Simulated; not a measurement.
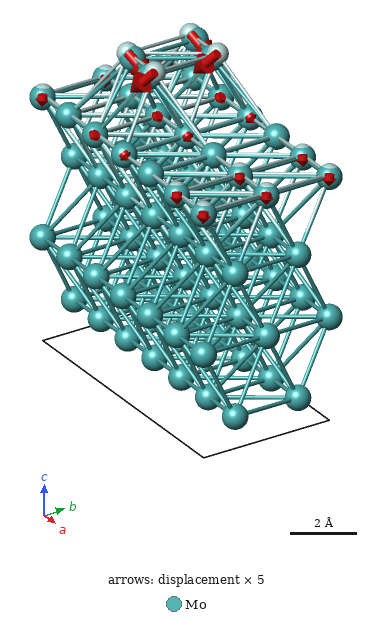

A constrained relaxation of a slab of composition Mo (cut from the Im-3m phase). The starting structure is drawn faded, the final one solid; red arrows show the displacements, magnified 5 times.

The picture is a ball-and-stick view of the 1 × 2 repeat of the cell, outlined in the plane, without the vacuum (origin shifted), seen slightly off an axis.

Case: stripe over 2 of 6 cells, two steps. 12 atoms are held fixed.

The calculation used DFT PBE, scalar-relativistic, plane waves, PAW.

The input:
```yaml
crystal:
  lattice:
    - [16.4221350404, 0.0, 0.0]
    - [-1.8246816712, 2.5804895664, 0.0]
    - [0.0, 0.0, 20.9390780747]
  atoms:
    - { symbol: Mo, position: [0.0, 0.0, 0.0716363918] }
    - { symbol: Mo, position: [0.0, 0.5, 0.1783636082] }
    - { symbol: Mo, position: [0.1666666667, 1.0, 0.0716363918] }
    - { symbol: Mo, position: [0.1666666667, 0.5, 0.1783636082] }
    - { symbol: Mo, position: [0.3333333333, 1.0, 0.0716363918] }
    - { symbol: Mo, position: [0.3333333333, 0.5, 0.1783636082] }
    - { symbol: Mo, position: [0.5, 0.0, 0.0716363918] }
    - { symbol: Mo, position: [0.5, 0.5, 0.1783636082] }
    - { symbol: Mo, position: [0.6666666667, 1.0, 0.0716363918] }
    - { symbol: Mo, position: [0.6666666667, 0.5, 0.1783636082] }
    - { symbol: Mo, position: [0.8333333333, 1.0, 0.0716363918] }
    - { symbol: Mo, position: [0.8333333333, 0.5, 0.1783636082] }
    - { symbol: Mo, position: [0.0, 0.0, 0.2850908247] }
    - { symbol: Mo, position: [0.0, 0.5, 0.3918180412] }
    - { symbol: Mo, position: [0.1666666667, 0.0, 0.2850908247] }
    - { symbol: Mo, position: [0.1666666667, 0.5, 0.3918180412] }
    - { symbol: Mo, position: [0.3333333333, 0.0, 0.2850908247] }
    - { symbol: Mo, position: [0.3333333333, 0.5, 0.3918180412] }
    - { symbol: Mo, position: [0.5, 0.0, 0.2850908247] }
    - { symbol: Mo, position: [0.5, 0.5, 0.3918180412] }
    - { symbol: Mo, position: [0.6666666667, 0.0, 0.2850908247] }
    - { symbol: Mo, position: [0.6666666667, 0.5, 0.3918180412] }
    - { symbol: Mo, position: [0.8333333333, 0.0, 0.2850908247] }
    - { symbol: Mo, position: [0.8333333333, 0.5, 0.3918180412] }
    - { symbol: Mo, position: [0.0, 0.0, 0.4985452577] }
    - { symbol: Mo, position: [0.1666666667, 0.0, 0.4985452577] }
basis:
  ecutwfc: 420
kpoints:
  mp_grid: { grid: [3, 16, 1] }
hamiltonian:
  xc: pbe
scf:
  occupations: { method: gaussian, width: 0.1 }
output:
  forces: true
  eigenvalues: true
  populations: true
  write_density: true
  write_potential: true
  elf: true
  volumetric_format: npy
relax:
  adjacent_minimum: "off"
  f_tol: 0.02
  max_steps: 45
  constraints: [{ sites: [0, 1, 2, 3, 4, 5, 6, 7, 8, 9, 10, 11] }]
efield:
  axis: 3
  dipole_correction: true
  ramp_width: 0.04
```

Command:
```bash
dft run input.yaml --threads 4 --pin off --max-ram 11264MiB --backend cpu --events-out ev --progress --plain --runs-dir out
```

> What did the optimiser do to the structure, and how much energy did it gain?

The largest moves, 0.24 Å, are those of Mo25 and Mo26. Mo26 goes at 51° to the normal (−c side). The cell doesn't change. Near-neighbour distances that change, for instance: Mo25–Mo26 2.737 → 2.443 Å, Mo14–Mo26 3.160 → 2.982 Å, Mo18–Mo26 3.160 → 3.242 Å, Mo14–Mo25 2.737 → 2.659 Å. After 5 accepted moves (6 points after the start) the energy has fallen by 0.809 eV per cell of the calculation. Largest force component left free by the constraints: 1.8 eV/Å at the start, 0.004 eV/Å at the end. The line search rejected the trial step at point 4 of the run, counted from 0.

The PBE relaxation behind this (26 atoms in its input) needed 10 min of wall time on 4 threads of Intel Xeon 6975P-C (Granite Rapids), with a peak memory of 5.6 GiB. The host was shared, and the program was a development build.
